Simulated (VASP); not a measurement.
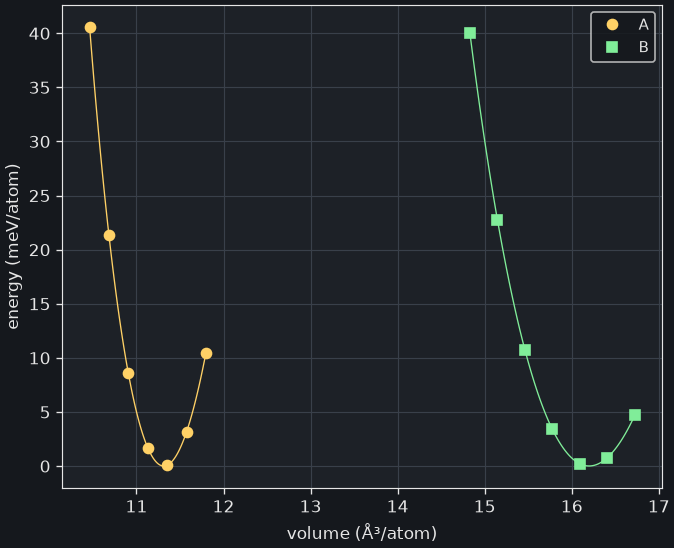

The figure compares two calculations of the energy against volume, each curve from its own zero. The first is for BePd, space group Pm-3m (No. 221).

The cell holds 2 atoms.

Method: plane-wave DFT, no spin polarisation; energies at scaled volumes of the given cell, shape and fractions fixed, counted from the fit's minimum, third-order Birch-Murnaghan fit (VASP 6.6.1). Level: PBE.

| setting | value |
| --- | --- |
| k mesh | 9×9×9 |
| occupations | Fermi–Dirac |
| smearing width | 0.05 eV |
| potentials | VASP PAW PBE potentials, recommended |
| wave cutoff | 520 eV |

In the second, Be is replaced by Mg on all its sites, which gives MgPd in the same structure. The second calculation uses k mesh 8×8×8.

Q: Which of A and B is the second calculation, and what did the change do?

A: B. The equilibrium volume rises from 11.31 to 16.20 Å³/atom (+43 %) and the bulk modulus falls from 175 to 94 GPa (−46 %).

V0 and the bulk modulus come from third-order Birch–Murnaghan fits.

Wall time of the runs with 2 atoms in the input: PBE single point (2 runs), 5.3 to 6.3 s each; PBE equation of state (13 runs), 5.6 to 45 s each. They ran on one MPI rank of Intel Xeon Platinum 8559C (Emerald Rapids). Each time covers all that its run computed. The hosts were shared, so the times are rough.
